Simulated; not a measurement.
## Geometry relaxation of ZnS (part 1 of 2)

- system: ZnS (slab, 16 atoms in the cell)
- method: DFT PBE, scalar-relativistic, plane waves, PAW, no spin polarisation

The structure derives from an entry of the Crystallography Open Database. The input holds or restrains some coordinates. It belongs to a series of runs on one base structure; here: clean slab, lower planes held. Figures and captions count atoms from 1; the log counts them from 0 in places.

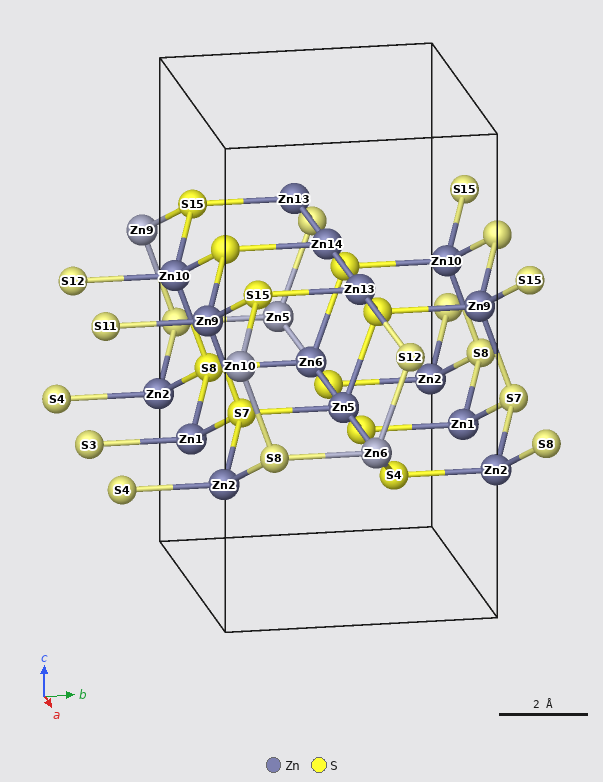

Fig. 1: The input geometry (ball-and-stick view of the cell of the calculation, with the vacuum cut short, seen slightly off an axis; neighbours outside the cell are drawn fainter; atoms are numbered from 1 in the order of the input). An atom can appear more than once, as a periodic image. Near neighbours in the periodic cell (some may lie outside the picture): Zn has 3 S at 2.36 Å; S has 3 Zn at 2.36 Å; Zn has 4 S at 2.36 Å; S has 4 Zn at 2.36 Å.

The input
```yaml
crystal:
  lattice:
    - [7.6909859768, 0.0, 0.0]
    - [0.0, 6.3053333094, 0.0]
    - [0.0, 0.0, 20.4403928241]
  atoms:
    - { symbol: Zn, position: [0.5, 0.9947802099, 0.3913819108] }
    - { symbol: Zn, position: [0.0, 0.9947802099, 0.3913819108] }
    - { symbol: S, position: [0.5, 0.6202197901, 0.3913819108] }
    - { symbol: S, position: [0.0, 0.6202197901, 0.3913819108] }
    - { symbol: Zn, position: [0.75, 0.4947802099, 0.4456909554] }
    - { symbol: Zn, position: [0.25, 0.4947802099, 0.4456909554] }
    - { symbol: S, position: [0.75, 0.1202197901, 0.4456909554] }
    - { symbol: S, position: [0.25, 0.1202197901, 0.4456909554] }
    - { symbol: Zn, position: [0.75, 0.9947802099, 0.5543090446] }
    - { symbol: Zn, position: [0.25, 0.9947802099, 0.5543090446] }
    - { symbol: S, position: [0.75, 0.6202197901, 0.5543090446] }
    - { symbol: S, position: [0.25, 0.6202197901, 0.5543090446] }
    - { symbol: Zn, position: [0.0, 0.4947802099, 0.6086180892] }
    - { symbol: Zn, position: [0.5, 0.4947802099, 0.6086180892] }
    - { symbol: S, position: [0.0, 0.1202197901, 0.6086180892] }
    - { symbol: S, position: [0.5, 0.1202197901, 0.6086180892] }
basis:
  ecutwfc: 420
kpoints:
  mp_grid: { grid: [2, 3, 1] }
hamiltonian:
  xc: pbe
scf:
  occupations: { method: gaussian, width: 0.05 }
output:
  forces: true
  eigenvalues: true
  write_density: true
  write_potential: true
  elf: true
  volumetric_format: npy
relax:
  adjacent_minimum: "off"
  f_tol: 0.03
  max_steps: 70
  constraints: [{ sites: [0, 1, 2, 3, 4, 5, 6, 7] }]
efield:
  axis: 3
  dipole_correction: true
  ramp_width: 0.04
```

Launched with:
```bash
dft run input.yaml --threads 4 --pin off --max-ram 12288MiB --backend cpu --events-out ev --progress --plain --runs-dir out
```

Log
```
Engine: dft, x86_64-unknown-linux-gnu
Pseudopotentials: kind: paw
Pseudopotential: Zn, paw, valence charge 12, recommended cutoff 420 eV (normal), Zn.paw
Pseudopotential: S, paw, valence charge 6, recommended cutoff 420 eV (normal), S.paw
Functional definition: PBE
  parameter kappa = 0.804
  parameter beta = 0.06672455060314922
  exchange = pbe_x(kappa = kappa, mu = beta*pi^2/3)
  correlation = pbe_c(beta = beta)
Crystal: 16 atoms, lattice volume = 991.241 Å³
Basis set: ecut = 420 eV, 19385 PW (Γ), exchange–correlation on 108×90×288 points (8 copies of the dense FFT grid, shifted against one another)
Bands: 88, of which v1, the nominal top of the filled ones, is band 72 counted from 1 (71 counted from 0)
Symmetry: 4 space group operations
k-points: 4 of 6 (time reversal used)
Non-local potential: Zn, projectors of the file, l = 0: 2, l = 1: 2, l = 2: 3, l = 3: 1
Non-local potential: S, projectors of the file, l = 0: 2, l = 1: 2, l = 2: 2
PAW form: soft (Blöchl's): semilocal exchange-correlation on the pseudo side does not see the compensation charge
PAW one-centre angular grid: Zn, 590 points (default); XC on 64 Gauss nodes
PAW one-centre angular grid: S, 110 points (default); XC on 64 Gauss nodes
Initial density: superposition of atomic densities (neutral atoms: chi_scale 0, normalization atom), corrected by the library's trained network
Initial wavefunctions: pseudopotential atomic-orbital guess
Functional: x = pbe(κ = 0.804, μ = 0.2195149727645171), c = pbe(β = 0.06672455060314922)
SCF iter   1: F=—  HF=-33777.518752 eV  |F-HF|=—  |Δ(HF+E_count)|=         —  Δρ=7.46e-4  dr2=6.18e-3  ethr=1.77e-3  p=-0.000 e·Å  D=-1.89e-14 V/Å  ΔV_dip=0.00 eV  dr2_dipole=1.40e-8  V_vac-E_F(+/−)=4.54/4.54 eV  ⟨swp⟩=8.2  Hψ=1696  notcnv=0  defer=20
efield: sawtooth ramp at fractional position 0.9800 (placed from the atoms, in the widest stretch of the axis that holds none; the zero of the levels goes with the place), width 0.0400; the density the first Hamiltonian is built on has a dipole p = -0.000 e·Å; the dipole correction subtracts the counter field D = -1.89e-14 V/Å, which shifts the + side's vacuum level by +0.00 eV against the − side's; the planar-averaged density in the ramp window peaks in size at 4.9e-6 e/Å³
preconditioner: auto → Resta (q_TF=auto, 1.978 Å⁻¹)  ε∞=3.1  [insulator: Δε(μ)=1.303 eV  Ē_g=9.807 eV  σ=0.050 eV  W_gap=1.00  n_scr=118 (ndim 8)  ℏωp=14.2 eV  f_vac=0.624  D(μ)=0.00/eV (n_scr^D=0)  ε∞_Penn≈3.1  vacuum switching on, ρ_ref=7.0e-3 e/Å³]
SCF iter   2: F=—  HF=-33777.521745 eV  |F-HF|=—  |Δ(HF+E_count)|=   2.99e-3  Δρ=3.71e-4  dr2=1.31e-3  ethr=4.29e-6  p=0.000 e·Å  D=1.35e-5 V/Å  ΔV_dip=-0.00 eV  dr2_dipole=1.81e-8  V_vac-E_F(+/−)=4.53/4.53 eV  ⟨swp⟩=2.5  Hψ=701  notcnv=0  defer=35
SCF iter   3: F=—  HF=-33777.522028 eV  |F-HF|=—  |Δ(HF+E_count)|=   2.83e-4  Δρ=1.83e-4  dr2=3.05e-4  ethr=9.11e-7  p=-0.000 e·Å  D=-4.17e-6 V/Å  ΔV_dip=0.00 eV  dr2_dipole=6.48e-9  V_vac-E_F(+/−)=4.53/4.53 eV  ⟨swp⟩=2.0  Hψ=586  notcnv=0  defer=35
SCF iter   4: F=—  HF=-33777.522190 eV  |F-HF|=—  |Δ(HF+E_count)|=   1.63e-4  Δρ=6.23e-5  dr2=4.14e-5  ethr=2.12e-7  p=0.000 e·Å  D=1.05e-6 V/Å  ΔV_dip=-0.00 eV  dr2_dipole=5.24e-12  V_vac-E_F(+/−)=4.52/4.52 eV  ⟨swp⟩=2.0  Hψ=592  notcnv=0  defer=35
iter 5 did not close the SCF: its close was put off for the readings that it lacked (scf_convergence_deferred on its scf_iter line)
SCF iter   5: F=-33777.522201 eV  HF=-33777.522199 eV  |F-HF|=2.74e-6  |Δ(HF+E_count)|=   8.53e-6  Δρ=2.01e-5  dr2=6.10e-6  ethr=2.87e-8  p=0.000 e·Å  D=1.48e-6 V/Å  ΔV_dip=-0.00 eV  dr2_dipole=2.56e-10  V_vac-E_F(+/−)=4.52/4.52 eV  ⟨swp⟩=2.0  Hψ=592  notcnv=0  defer=35
SCF iter   6: F=-33777.522204 eV  HF=-33777.522203 eV  |F-HF|=6.70e-7  |Δ(HF+E_count)|=   4.59e-6  Δρ=7.33e-6  dr2=5.71e-7  ethr=4.23e-9  p=-0.000 e·Å  D=-1.16e-6 V/Å  ΔV_dip=0.00 eV  dr2_dipole=2.25e-10  V_vac-E_F(+/−)=4.52/4.52 eV  ⟨swp⟩=21.2  Hψ=3424  notcnv=0
SCF 1 converged in 6 iterations: F = -33777.522204 eV  dr2 = 5.71e-7
  greatest PAW one-centre occupation: 0.985 electrons in one spin orbital (limit 2), on the Zn atom at site 13 (counted from 0), in its partial waves of l = 2
relax step   1: F+E_penalty+E_count = -33777.52220400 eV  Δ(F+E_penalty+E_count) = +0.000e0 eV  max|allowed force component| = 1.264e0 eV/Å  Δτ_max = 0.0000 Å  (6 SCF iters, dr2 threshold 2.25e-5 eV, accepted)
Initial density: handed on by an earlier stage of this run
Initial wavefunctions: those handed on with the density
iter 1 solved again at ethr=7.36e-5 eV; its pass at ethr=3.10e-3 eV (dr2=1.06e-1 eV) is discarded
SCF iter   1: F=—  HF=-33778.141996 eV  |F-HF|=—  |Δ(HF+E_count)|=         —  Δρ=2.85e-3  dr2=1.02e-1  ethr=7.36e-5  p=-0.000 e·Å  D=-2.00e-6 V/Å  ΔV_dip=0.00 eV  dr2_dipole=1.20e-3  V_vac-E_F(+/−)=4.45/4.45 eV  ⟨swp⟩=1.2  Hψ=1408  notcnv=0  defer=48
efield: sawtooth ramp at fractional position 0.9800 (handed on by an earlier solve), width 0.0400; the density the first Hamiltonian is built on has a dipole p = -0.000 e·Å; the dipole correction subtracts the counter field D = -2.00e-6 V/Å, which shifts the + side's vacuum level by +0.00 eV against the − side's; the planar-averaged density in the ramp window peaks in size at 1.3e-6 e/Å³
preconditioner: auto → Resta (q_TF=auto, 1.978 Å⁻¹)  ε∞=3.1  [insulator: Δε(μ)=1.505 eV  Ē_g=9.847 eV  σ=0.050 eV  W_gap=1.00  n_scr=118 (ndim 8)  ℏωp=14.2 eV  f_vac=0.628  D(μ)=0.00/eV (n_scr^D=0)  ε∞_Penn≈3.1  vacuum switching on, ρ_ref=7.0e-3 e/Å³]
SCF iter   2: F=—  HF=-33778.126653 eV  |F-HF|=—  |Δ(HF+E_count)|=   1.53e-2  Δρ=1.52e-3  dr2=2.57e-2  ethr=7.11e-5  p=-0.023 e·Å  D=-4.21e-3 V/Å  ΔV_dip=0.09 eV  dr2_dipole=4.64e-4  V_vac-E_F(+/−)=4.55/4.47 eV  ⟨swp⟩=2.0  Hψ=412  notcnv=0  defer=48
SCF iter   3: F=—  HF=-33778.123627 eV  |F-HF|=—  |Δ(HF+E_count)|=   3.03e-3  Δρ=3.54e-4  dr2=1.85e-3  ethr=1.79e-5  p=-0.053 e·Å  D=-9.70e-3 V/Å  ΔV_dip=0.20 eV  dr2_dipole=2.84e-5  V_vac-E_F(+/−)=4.67/4.47 eV  ⟨swp⟩=2.0  Hψ=592  notcnv=0  defer=48
SCF iter   4: F=—  HF=-33778.123506 eV  |F-HF|=—  |Δ(HF+E_count)|=   1.21e-4  Δρ=2.23e-4  dr2=4.40e-4  ethr=1.29e-6  p=-0.051 e·Å  D=-9.40e-3 V/Å  ΔV_dip=0.19 eV  dr2_dipole=4.83e-5  V_vac-E_F(+/−)=4.67/4.48 eV  ⟨swp⟩=2.0  Hψ=583  notcnv=0  defer=48
SCF iter   5: F=—  HF=-33778.123395 eV  |F-HF|=—  |Δ(HF+E_count)|=   1.11e-4  Δρ=6.64e-5  dr2=4.18e-5  ethr=3.06e-7  p=-0.055 e·Å  D=-1.01e-2 V/Å  ΔV_dip=0.21 eV  dr2_dipole=2.50e-6  V_vac-E_F(+/−)=4.68/4.48 eV  ⟨swp⟩=2.0  Hψ=553  notcnv=0  defer=48
SCF iter   6: F=-33778.123410 eV  HF=-33778.123417 eV  |F-HF|=7.58e-6  |Δ(HF+E_count)|=   2.19e-5  Δρ=2.73e-5  dr2=1.19e-5  ethr=2.90e-8  p=-0.058 e·Å  D=-1.05e-2 V/Å  ΔV_dip=0.22 eV  dr2_dipole=1.32e-6  V_vac-E_F(+/−)=4.69/4.48 eV  ⟨swp⟩=22.2  Hψ=4120  notcnv=0
SCF 2 converged in 6 iterations: F = -33778.123410 eV  dr2 = 1.19e-5
  greatest PAW one-centre occupation: 0.985 electrons in one spin orbital (limit 2), on the Zn atom at site 1 (counted from 0), in its partial waves of l = 2
relax step   2: F+E_penalty+E_count = -33778.12340963 eV  Δ(F+E_penalty+E_count) = -6.012e-1 eV  max|allowed force component| = 7.641e-1 eV/Å  Δτ_max = 0.1949 Å  (6 SCF iters, dr2 threshold 9.99e-5 eV, accepted)
SCF iter   1: F=—  HF=-33778.450019 eV  |F-HF|=—  |Δ(HF+E_count)|=         —  Δρ=2.51e-3  dr2=8.44e-2  ethr=6.48e-4  p=-0.058 e·Å  D=-1.05e-2 V/Å  ΔV_dip=0.22 eV  dr2_dipole=1.74e-3  V_vac-E_F(+/−)=4.67/4.45 eV  ⟨swp⟩=4.8  Hψ=1197  notcnv=0  defer=39
efield: sawtooth ramp at fractional position 0.9800 (handed on by an earlier solve), width 0.0400; the density the first Hamiltonian is built on has a dipole p = -0.058 e·Å; the dipole correction subtracts the counter field D = -1.05e-2 V/Å, which shifts the + side's vacuum level by +0.22 eV against the − side's; the planar-averaged density in the ramp window peaks in size at 3.6e-6 e/Å³
preconditioner: auto → Resta (q_TF=auto, 1.978 Å⁻¹)  ε∞=3.0  [insulator: Δε(μ)=1.593 eV  Ē_g=9.912 eV  σ=0.050 eV  W_gap=1.00  n_scr=118 (ndim 8)  ℏωp=14.2 eV  f_vac=0.630  D(μ)=0.00/eV (n_scr^D=0)  ε∞_Penn≈3.0  vacuum switching on, ρ_ref=7.1e-3 e/Å³]
SCF iter   2: F=—  HF=-33778.438556 eV  |F-HF|=—  |Δ(HF+E_count)|=   1.15e-2  Δρ=1.35e-3  dr2=2.02e-2  ethr=5.86e-5  p=-0.083 e·Å  D=-1.51e-2 V/Å  ΔV_dip=0.31 eV  dr2_dipole=1.62e-4  V_vac-E_F(+/−)=4.76/4.45 eV  ⟨swp⟩=2.0  Hψ=481  notcnv=0  defer=43
SCF iter   3: F=—  HF=-33778.437125 eV  |F-HF|=—  |Δ(HF+E_count)|=   1.43e-3  Δρ=2.91e-4  dr2=1.37e-3  ethr=1.40e-5  p=-0.095 e·Å  D=-1.74e-2 V/Å  ΔV_dip=0.36 eV  dr2_dipole=1.02e-4  V_vac-E_F(+/−)=4.82/4.46 eV  ⟨swp⟩=2.0  Hψ=597  notcnv=0  defer=43
SCF iter   4: F=—  HF=-33778.437265 eV  |F-HF|=—  |Δ(HF+E_count)|=   1.40e-4  Δρ=1.97e-4  dr2=2.75e-4  ethr=9.49e-7  p=-0.105 e·Å  D=-1.92e-2 V/Å  ΔV_dip=0.39 eV  dr2_dipole=1.36e-6  V_vac-E_F(+/−)=4.85/4.46 eV  ⟨swp⟩=2.0  Hψ=589  notcnv=0  defer=43
SCF iter   5: F=-33778.437169 eV  HF=-33778.437172 eV  |F-HF|=2.85e-6  |Δ(HF+E_count)|=   9.32e-5  Δρ=6.59e-5  dr2=3.33e-5  ethr=2.53e-8  p=-0.105 e·Å  D=-1.91e-2 V/Å  ΔV_dip=0.39 eV  dr2_dipole=1.78e-7  V_vac-E_F(+/−)=4.85/4.46 eV  ⟨swp⟩=20.0  Hψ=4047  notcnv=0
SCF 3 converged in 5 iterations: F = -33778.437169 eV  dr2 = 3.33e-5
relax step   3: F+E_penalty+E_count = -33778.43716912 eV  Δ(F+E_penalty+E_count) = -3.138e-1 eV  max|allowed force component| = 3.538e-1 eV/Å  Δτ_max = 0.1948 Å  (5 SCF iters, dr2 threshold 3.65e-5 eV, accepted)
SCF iter   1: F=—  HF=-33778.524470 eV  |F-HF|=—  |Δ(HF+E_count)|=         —  Δρ=3.23e-3  dr2=9.62e-2  ethr=7.48e-4  p=-0.105 e·Å  D=-1.91e-2 V/Å  ΔV_dip=0.39 eV  dr2_dipole=1.02e-5  V_vac-E_F(+/−)=4.84/4.44 eV  ⟨swp⟩=4.5  Hψ=1205  notcnv=0  defer=36
efield: sawtooth ramp at fractional position 0.9800 (handed on by an earlier solve), width 0.0400; the density the first Hamiltonian is built on has a dipole p = -0.105 e·Å; the dipole correction subtracts the counter field D = -1.91e-2 V/Å, which shifts the + side's vacuum level by +0.39 eV against the − side's; the planar-averaged density in the ramp window peaks in size at 1.4e-6 e/Å³
preconditioner: auto → Resta (q_TF=auto, 1.978 Å⁻¹)  ε∞=3.0  [insulator: Δε(μ)=1.636 eV  Ē_g=9.941 eV  σ=0.050 eV  W_gap=1.00  n_scr=118 (ndim 8)  ℏωp=14.2 eV  f_vac=0.633  D(μ)=0.00/eV (n_scr^D=0)  ε∞_Penn≈3.0  vacuum switching on, ρ_ref=7.2e-3 e/Å³]
SCF iter   2: F=—  HF=-33778.511128 eV  |F-HF|=—  |Δ(HF+E_count)|=   1.33e-2  Δρ=1.74e-3  dr2=2.28e-2  ethr=6.68e-5  p=-0.108 e·Å  D=-1.97e-2 V/Å  ΔV_dip=0.40 eV  dr2_dipole=1.16e-4  V_vac-E_F(+/−)=4.86/4.46 eV  ⟨swp⟩=2.0  Hψ=480  notcnv=0  defer=39
SCF iter   3: F=—  HF=-33778.511035 eV  |F-HF|=—  |Δ(HF+E_count)|=   9.33e-5  Δρ=4.54e-4  dr2=2.22e-3  ethr=1.58e-5  p=-0.125 e·Å  D=-2.29e-2 V/Å  ΔV_dip=0.47 eV  dr2_dipole=1.33e-5  V_vac-E_F(+/−)=4.92/4.46 eV  ⟨swp⟩=2.0  Hψ=584  notcnv=0  defer=39
SCF iter   4: F=—  HF=-33778.510814 eV  |F-HF|=—  |Δ(HF+E_count)|=   2.20e-4  Δρ=2.71e-4  dr2=4.69e-4  ethr=1.54e-6  p=-0.125 e·Å  D=-2.28e-2 V/Å  ΔV_dip=0.47 eV  dr2_dipole=1.12e-5  V_vac-E_F(+/−)=4.93/4.46 eV  ⟨swp⟩=2.0  Hψ=577  notcnv=0  defer=39
SCF iter   5: F=—  HF=-33778.510648 eV  |F-HF|=—  |Δ(HF+E_count)|=   1.66e-4  Δρ=5.36e-5  dr2=3.60e-5  ethr=3.26e-7  p=-0.127 e·Å  D=-2.31e-2 V/Å  ΔV_dip=0.47 eV  dr2_dipole=2.69e-6  V_vac-E_F(+/−)=4.93/4.46 eV  ⟨swp⟩=2.0  Hψ=556  notcnv=0  defer=39
SCF iter   6: F=-33778.510668 eV  HF=-33778.510670 eV  |F-HF|=2.07e-6  |Δ(HF+E_count)|=   2.13e-5  Δρ=2.07e-5  dr2=6.90e-6  ethr=1.86e-8  p=-0.129 e·Å  D=-2.35e-2 V/Å  ΔV_dip=0.48 eV  dr2_dipole=1.68e-7  V_vac-E_F(+/−)=4.94/4.46 eV  ⟨swp⟩=19.8  Hψ=3961  notcnv=0
SCF 4 converged in 6 iterations: F = -33778.510668 eV  dr2 = 6.90e-6
relax step   4: F+E_penalty+E_count = -33778.51066762 eV  Δ(F+E_penalty+E_count) = -7.350e-2 eV  max|allowed force component| = 7.312e-2 eV/Å  Δτ_max = 0.1868 Å  (6 SCF iters, dr2 threshold 2.68e-5 eV, accepted)
SCF iter   1: F=—  HF=-33778.513724 eV  |F-HF|=—  |Δ(HF+E_count)|=         —  Δρ=5.20e-4  dr2=2.38e-3  ethr=1.74e-5  p=-0.129 e·Å  D=-2.35e-2 V/Å  ΔV_dip=0.48 eV  dr2_dipole=5.77e-6  V_vac-E_F(+/−)=4.94/4.46 eV  ⟨swp⟩=3.0  Hψ=808  notcnv=0  defer=39
efield: sawtooth ramp at fractional position 0.9800 (handed on by an earlier solve), width 0.0400; the density the first Hamiltonian is built on has a dipole p = -0.129 e·Å; the dipole correction subtracts the counter field D = -2.35e-2 V/Å, which shifts the + side's vacuum level by +0.48 eV against the − side's; the planar-averaged density in the ramp window peaks in size at 8.5e-7 e/Å³
preconditioner: auto → Resta (q_TF=auto, 1.978 Å⁻¹)  ε∞=3.0  [insulator: Δε(μ)=1.643 eV  Ē_g=9.953 eV  σ=0.050 eV  W_gap=1.00  n_scr=118 (ndim 8)  ℏωp=14.2 eV  f_vac=0.631  D(μ)=0.00/eV (n_scr^D=0)  ε∞_Penn≈3.0  vacuum switching on, ρ_ref=7.2e-3 e/Å³]
SCF iter   2: F=—  HF=-33778.513442 eV  |F-HF|=—  |Δ(HF+E_count)|=   2.82e-4  Δρ=2.79e-4  dr2=5.62e-4  ethr=1.65e-6  p=-0.130 e·Å  D=-2.38e-2 V/Å  ΔV_dip=0.49 eV  dr2_dipole=9.40e-7  V_vac-E_F(+/−)=4.95/4.46 eV  ⟨swp⟩=2.0  Hψ=449  notcnv=0  defer=39
SCF iter   3: F=—  HF=-33778.513440 eV  |F-HF|=—  |Δ(HF+E_count)|=   2.64e-6  Δρ=6.88e-5  dr2=5.80e-5  ethr=3.90e-7  p=-0.132 e·Å  D=-2.40e-2 V/Å  ΔV_dip=0.49 eV  dr2_dipole=7.16e-7  V_vac-E_F(+/−)=4.95/4.46 eV  ⟨swp⟩=2.0  Hψ=560  notcnv=0  defer=39
SCF iter   4: F=—  HF=-33778.513336 eV  |F-HF|=—  |Δ(HF+E_count)|=   1.04e-4  Δρ=3.70e-5  dr2=8.97e-6  ethr=4.03e-8  p=-0.132 e·Å  D=-2.41e-2 V/Å  ΔV_dip=0.49 eV  dr2_dipole=2.90e-8  V_vac-E_F(+/−)=4.95/4.46 eV  ⟨swp⟩=2.0  Hψ=593  notcnv=0  defer=39
SCF iter   5: F=—  HF=-33778.513334 eV  |F-HF|=—  |Δ(HF+E_count)|=   2.38e-6  Δρ=8.52e-6  dr2=7.93e-7  ethr=6.23e-9  p=-0.132 e·Å  D=-2.42e-2 V/Å  ΔV_dip=0.49 eV  dr2_dipole=1.75e-9  V_vac-E_F(+/−)=4.96/4.46 eV  ⟨swp⟩=2.0  Hψ=560  notcnv=0  defer=39
SCF iter   6: F=—  HF=-33778.513334 eV  |F-HF|=—  |Δ(HF+E_count)|=   6.15e-7  Δρ=3.55e-6  dr2=1.62e-7  ethr=5.51e-10  p=-0.132 e·Å  D=-2.42e-2 V/Å  ΔV_dip=0.49 eV  dr2_dipole=1.29e-8  V_vac-E_F(+/−)=4.96/4.46 eV  ⟨swp⟩=2.0  Hψ=591  notcnv=0  defer=39
SCF iter   7: F=-33778.513334 eV  HF=-33778.513334 eV  |F-HF|=5.81e-9  |Δ(HF+E_count)|=   1.00e-7  Δρ=9.17e-7  dr2=9.97e-9  ethr=6.94e-11  p=-0.133 e·Å  D=-2.42e-2 V/Å  ΔV_dip=0.49 eV  dr2_dipole=2.24e-10  V_vac-E_F(+/−)=4.96/4.46 eV  ⟨swp⟩=18.5  Hψ=2841  notcnv=0
SCF 5 converged in 7 iterations: F = -33778.513334 eV  dr2 = 9.97e-9
relax step   5: F+E_penalty+E_count = -33778.51333427 eV  Δ(F+E_penalty+E_count) = -2.667e-3 eV  max|allowed force component| = 1.147e-2 eV/Å  Δτ_max = 0.0262 Å  (7 SCF iters, accepted)
```

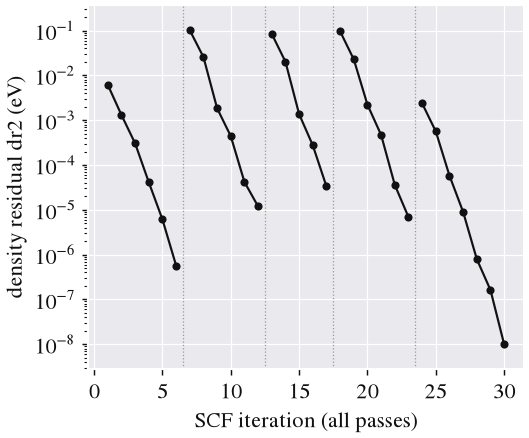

Fig. 2: Convergence of the self-consistent field: density residual dr2 against the SCF iteration. The dotted lines part the SCF passes of the relaxation: geometry steps, rejected trials and re-solves on a re-selected basis. The 5 passes take 5 to 7 iterations each, 30 in all.

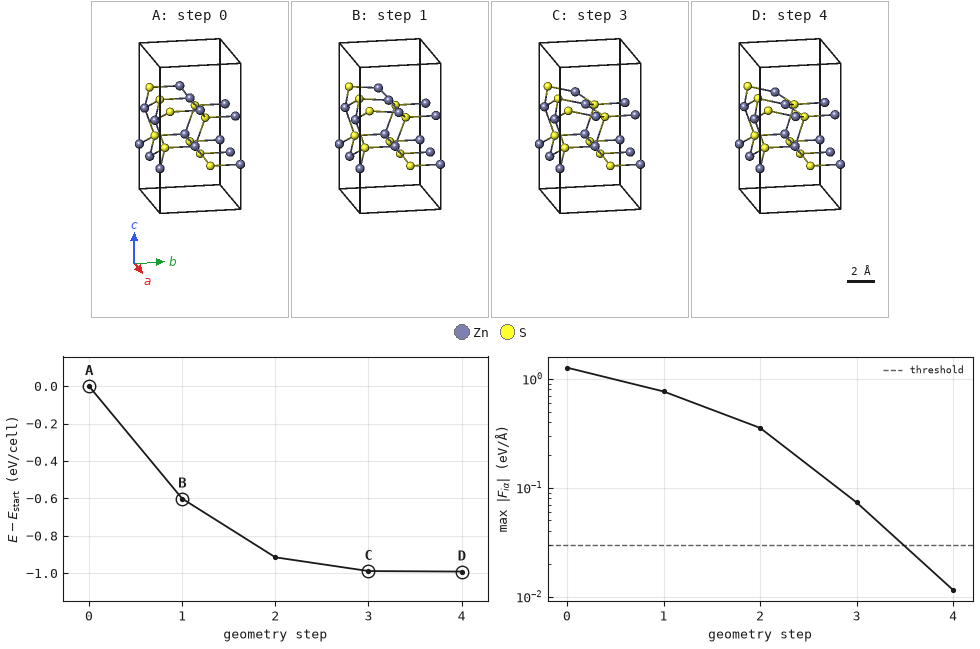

Fig. 3: Frames of the restrained relaxation (ball-and-stick view of the cell of the calculation, with the vacuum cut short (origin shifted), seen slightly off an axis) above the curves, on which the letters mark them (the first geometry is step 0 here and step 1 in the log).

Timing: a run of the PBE relaxation behind this (16 atoms in its input) needed 30 s of wall time on 4 threads of Intel Xeon 6975P-C (Granite Rapids), with a peak memory of 1.7 GiB. The host was shared, and the program was a development build.
